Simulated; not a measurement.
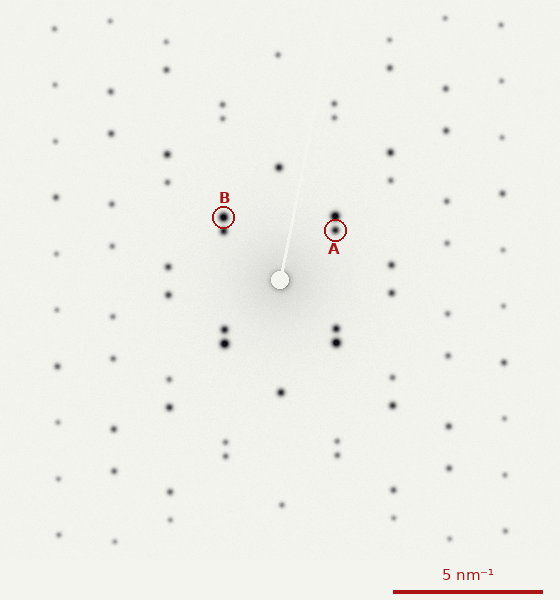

Simulated selected-area electron diffraction pattern (200 kV, kinematic approximation, thin crystal, B = 1 Å² for all atoms). Two individuals of a reflection twin are superposed (a geometric construction: whether this twin forms is not tested). Crystal: Sr, space group I4/mcm (No. 140), a = 7.966 Å, c = 7.030 Å, zone axis [100]. Structure: the end point of a relaxation with DFT PBEsol, scalar-relativistic, plane waves, PAW.

In the first individual spot A is 0 -2 0 and spot B is 0 0 -2.

Question: On which plane is the crystal twinned?

Answer: (011). The spot positions of the combined pattern are mirror-symmetric about the row through 0 2 2 (d = 2.635 Å), which both individuals share, while a single individual has only symmetry 2mm without that mirror line. Friedel's law adds a mirror line at right angles, along which no low-index reflection lies.

Question: Which other reflections coincide?

Answer: Within the frame only the reflections of the common row coincide.

Run time: the PBEsol cell relaxation behind this (4 atoms in its input) took 1.7 min of wall time on one thread (processor not recorded). The program was a development build.
